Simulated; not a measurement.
Read the following structure.

```
Ru
1.0
     3.76884    0.00000    0.00000
     0.00000    3.76884    0.00000
     0.00000    0.00000    3.76884
Ru
4
Direct
  0.00000 0.00000 0.00000
  0.00000 0.50000 0.50000
  0.50000 0.00000 0.50000
  0.50000 0.50000 0.00000
```

Question: Before looking at a picture, describe the arrangement of atoms.

Answer: The element is ruthenium. Space group Fm-3m (No. 225), lattice face-centred cubic. The structure is of the kind named face-centred cubic (Cu type). The cell holds four atoms. The Ru atoms are each bonded to twelve Ru in a cuboctahedral arrangement at 2.66 Å. The bonds build a three-dimensional framework.

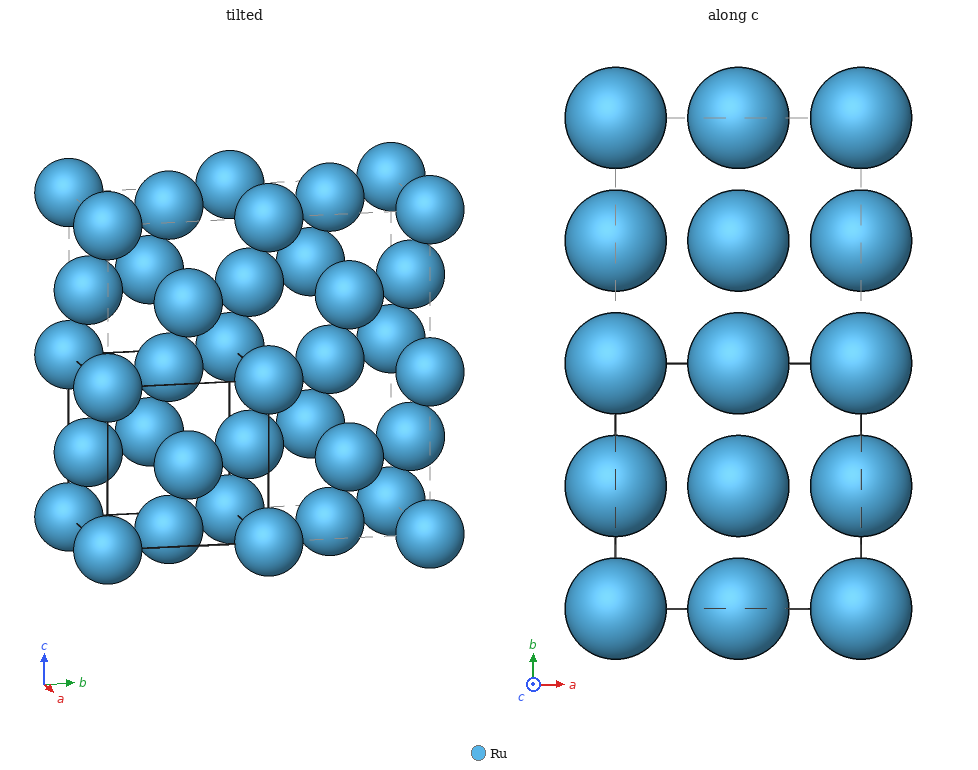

Drawn in the spheres-only manner and seen slightly off an axis and along the c axis. A 1×2×2 array of cells is drawn; the conventional unit cell has the solid edges. Colours: ruthenium blue.

The structure was taken from a structure as deposited in the Crystallography Open Database, with elements exchanged, so it need not be a known form of the compound. The geometry was optimised with the program, DFT PBEsol, scalar-relativistic, plane waves, PAW.

Run time: the PBEsol cell relaxation behind this took 4.5 s of wall time on one thread of AMD EPYC 9R45 (Zen 5), with a peak memory of 0.36 GiB. Launch command: `dft run input.yaml --threads 1 --pin off --max-ram 2560MiB --backend cpu --events-out ev --progress --plain --runs-dir out`. The host was shared, so the time is rough. The program was a development build.
